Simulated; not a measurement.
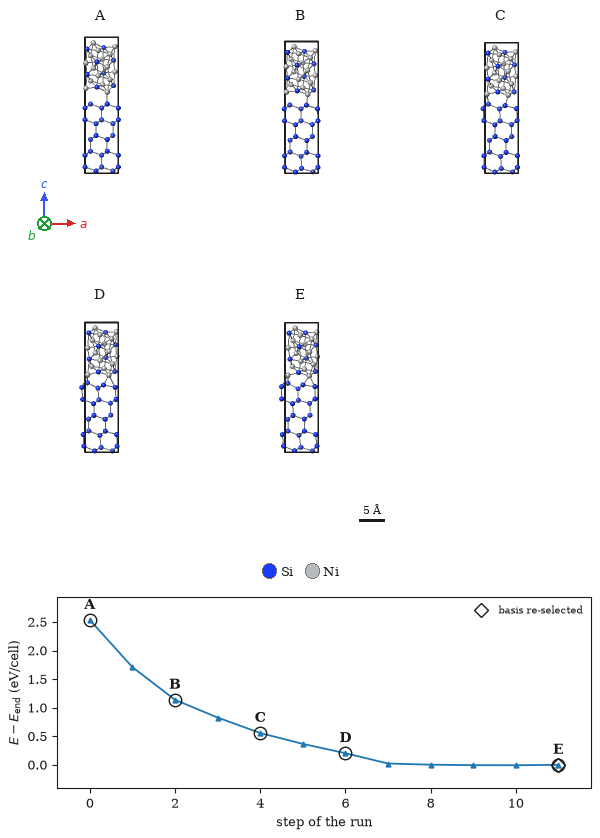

Frames of a relaxation of an interface cell of composition Si7Ni4, marked on the history of the run. A ball-and-stick model of the cell of the calculation, reduced to other axes, seen along the b axis. Lengths and directions refer to the drawn axes.

Case: film shifted by (0, 0) in the plane.

Method: DFT PBE, scalar-relativistic, plane waves, PAW. (plane-wave cutoff 420 eV; k-point mesh 9 × 5 × 1; occupations gaussian; smearing width 0.1 eV; no spin polarisation; cell relaxed at fixed a, b, gamma, alpha, beta; force threshold 0.02 eV/Å; at most 70 steps)

Question: What happens along the run?

Answer: The largest move relative to the cell is that of a Si atom, 0.99 Å along [−3 0 1]. By element the largest moves are Si 0.99 Å, Ni 0.86 Å. The drawn cell changes as follows: a unchanged at 6.699 Å, b unchanged at 3.868 Å, c 27.352 → 25.989 Å (−5.0 %); the volume changes by −5.0 %. Among the contacts that change: Si–Si 4.237 → 2.639 Å, Ni–Si 3.894 → 2.441 Å, Si–Si 3.979 → 2.618 Å, Ni–Si 3.943 → 2.612 Å. New near contacts form: Ni–Si (3.82 → 2.52 Å), Ni–Si (3.94 → 2.61 Å), Si–Si (4.24 → 2.64 Å). Among the angles between lasting bonds that change: Si–Si–Ni 109.5° → 63.8°, Si–Si–Ni 157.0° → 141.2°, Si–Si–Ni 90.6° → 106.1°. Over 10 accepted moves (11 points after the start) the energy falls by 2.535 eV per cell of the calculation. The largest force component goes from 1 to 0.018 eV/Å. Pressure: −1.31 GPa at the start and 0.27 GPa at the end. At 1 point the geometry stayed and the basis and grid were re-selected for the new cell (energy shift of 6.6 meV per cell of the calculation at most each time). Cost: 12 min on 8 threads of Intel(R) Xeon(R) Platinum 8488C (Sapphire Rapids), with other jobs on the host, peak memory 6.8 GiB. Energy changes below include the shifts from bases selected anew. From step 0 to 2: Si atoms move most (0.31 Å), volume −3.2 %, energy −1.397 eV per cell of the calculation. From step 2 to 4: a Si atom moves most (0.38 Å), volume −0.8 %, energy −0.581 eV per cell of the calculation. From step 4 to 6: Si atoms move most (0.32 Å), volume −0.7 %, energy −0.353 eV per cell of the calculation. From step 6 to 11: a Si atom moves most (0.24 Å), volume −0.4 %, energy −0.204 eV per cell of the calculation.

| step | E − E(0), meV/atom | largest force component, eV/Å | pressure, GPa | volume, Å³/atom | note |
| --- | --- | --- | --- | --- | --- |
| 0 | 0.00 | 0.9963 | -1.31 | 16.108 |  |
| 1 | -18.76 | 0.8574 | -0.46 | 15.830 |  |
| 2 | -31.75 | 0.5409 | 0.41 | 15.595 |  |
| 3 | -38.81 | 0.5465 | 0.46 | 15.511 |  |
| 4 | -44.96 | 0.3720 | 0.24 | 15.466 |  |
| 5 | -49.28 | 0.3422 | 0.05 | 15.423 |  |
| 6 | -52.99 | 0.6900 | 0.20 | 15.360 |  |
| 7 | -57.09 | 0.1844 | 0.20 | 15.326 |  |
| 8 | -57.55 | 0.1204 | 0.39 | 15.292 |  |
| 9 | -57.74 | 0.0428 | 0.28 | 15.305 |  |
| 10 | -57.77 | 0.0181 | 0.27 | 15.306 |  |
| 11 | -57.62 | 0.0181 | 0.27 | 15.306 | same geometry, new basis |
